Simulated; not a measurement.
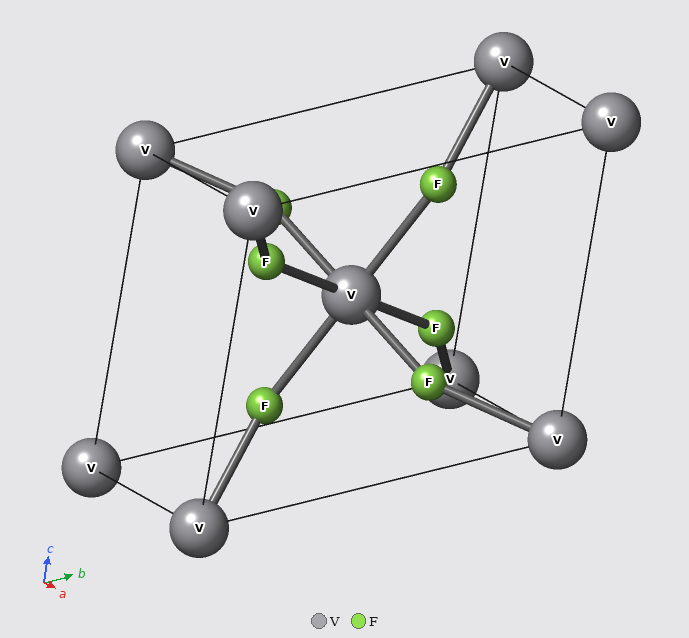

Shown here is a ball-and-stick view of the crystal, taken slightly off an axis. Atoms at the boundary of the cell (the run's own, in a reduced setting) (the box) are drawn once for each face, edge or corner they touch.

```cif
data_structure
_symmetry_space_group_name_H-M 'P 1'
_symmetry_Int_Tables_number 1
_cell_length_a 5.2349
_cell_length_b 5.2349
_cell_length_c 5.4517
_cell_angle_alpha 61.308
_cell_angle_beta 61.307
_cell_angle_gamma 60.000
_cell_volume 107.68
loop_
_atom_site_label
_atom_site_type_symbol
_atom_site_fract_x
_atom_site_fract_y
_atom_site_fract_z
_atom_site_occupancy
V1 V 0.00000 0.00000 0.00000 1
V2 V 0.50000 0.50000 0.50000 1
F1 F 0.65010 0.25000 0.25000 1
F2 F 0.25000 0.84990 0.25000 1
F3 F 0.84990 0.65010 0.25000 1
F4 F 0.34990 0.75000 0.75000 1
F5 F 0.75000 0.15010 0.75000 1
F6 F 0.15010 0.34990 0.75000 1
```

The calculation: DFT, PAW plane waves, r2SCAN, with 500 eV cutoff, k-points about 0.29 Å⁻¹ apart, Fermi-Dirac smearing of 0.1 eV, collinear spins.

How large are the site moments, and how do they order?

Answer. In the lowest state found: ferromagnetic (within this cell). Site moments: 2 V +1.6 μB. The net spin moment of the whole cell is 4.0 μB, including what lies between the atoms and on sites without an arrow.

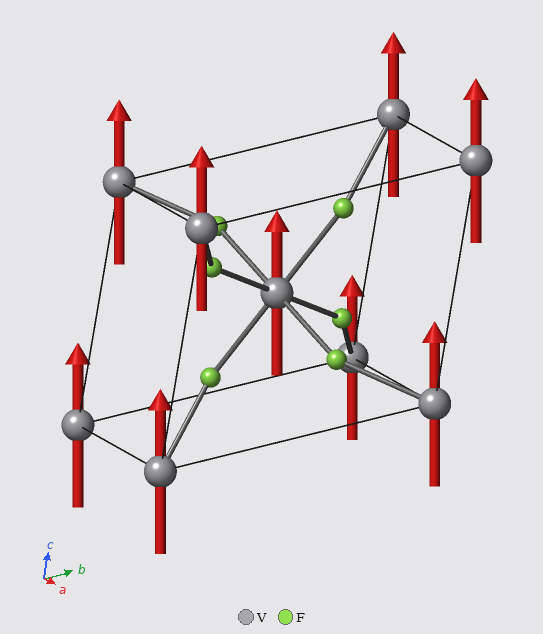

Arrows are the site magnetic moments above 0.25 μB (those induced on non-metal atoms are left out); longer means larger, and red and blue are up and down (without spin-orbit coupling the axis itself is arbitrary).

The structure is a structure as deposited in the Crystallography Open Database, scaled to 103.9 % of the listed volume; no relaxation was done. The program was used for an electronic-structure calculation on it.

At this level of theory the cell isn't at rest (stretched, at -5 GPa), so its distances can differ from those at equilibrium, the more so the softer the solid, and its magnetic state may change on relaxation.

Cost: the run behind this (8 atoms in its input) took 4.1 min of wall time on one thread (processor not recorded). The program was a development build.
